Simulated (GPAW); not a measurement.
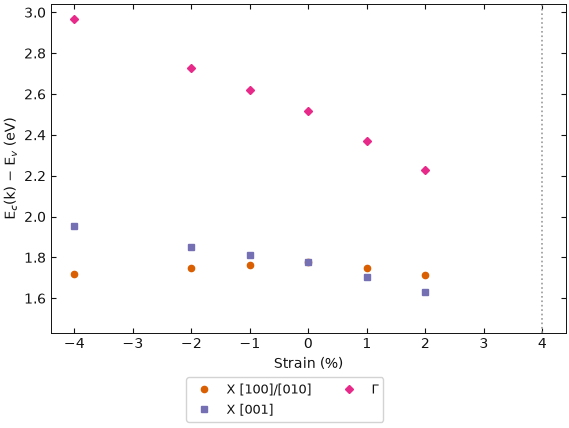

Lowest conduction level at each named k point, counted from the valence-band top at Γ. One run is left out (dotted line).

System: rocksalt MgSe, space group Fm-3m, 2 atoms in the primitive cell; unstrained, cubic a = 5.451 Å. The cell is strained along x and y by the value listed, with the other lengths fixed. The atoms keep their fractional positions. Points keep the names of the unstrained cell; those that the strain makes unlike carry their directions on the cubic axes x, y, z. Computed with GPAW: PBEsol, PAW data sets generated in the run's folder for this functional, no spin polarisation, no spin-orbit coupling, 8×8×8 k mesh, 800 eV cutoff.

| strain | X [100]/[010] (eV) | X [001] (eV) | Γ (eV) |
| --- | --- | --- | --- |
| −4 % | 1.72 | 1.96 | 2.97 |
| −2 % | 1.75 | 1.85 | 2.73 |
| −1 % | 1.76 | 1.81 | 2.62 |
| 0 % | 1.78 | 1.78 | 2.52 |
| +1 % | 1.75 | 1.70 | 2.37 |
| +2 % | 1.71 | 1.63 | 2.23 |

**Fill in the row for +4 %.**

Fits through the other points give 1.64 eV at X [100]/[010], 1.49 eV at X [001] and 1.95 eV at Γ (parabolas). The run itself gives 1.65, 1.50 and 1.96 eV, within 0.01 eV of the estimates.

**How does the strain split the X points of the conduction band?**

Unstrained, the X points are equivalent. At −4 % the lowest conduction level is 1.72 eV at X [100]/[010] and 1.95 eV at X [001] above the valence top, a splitting of 0.23 eV, which isn't proportional to the strain.

The strain splits the threefold valence top at Γ, and levels count from its highest part. Spin-orbit coupling is left out, which matters for Se. LDA, GGA and most meta-GGA functionals understate gaps.

Cost: 7 timed runs behind this (PBEsol band structure; inputs of 2 atoms) needed 71 s to 1.8 min of wall time each (median 1.7 min), on one thread of Arm Neoverse V1. The hosts were shared, so the times are rough.
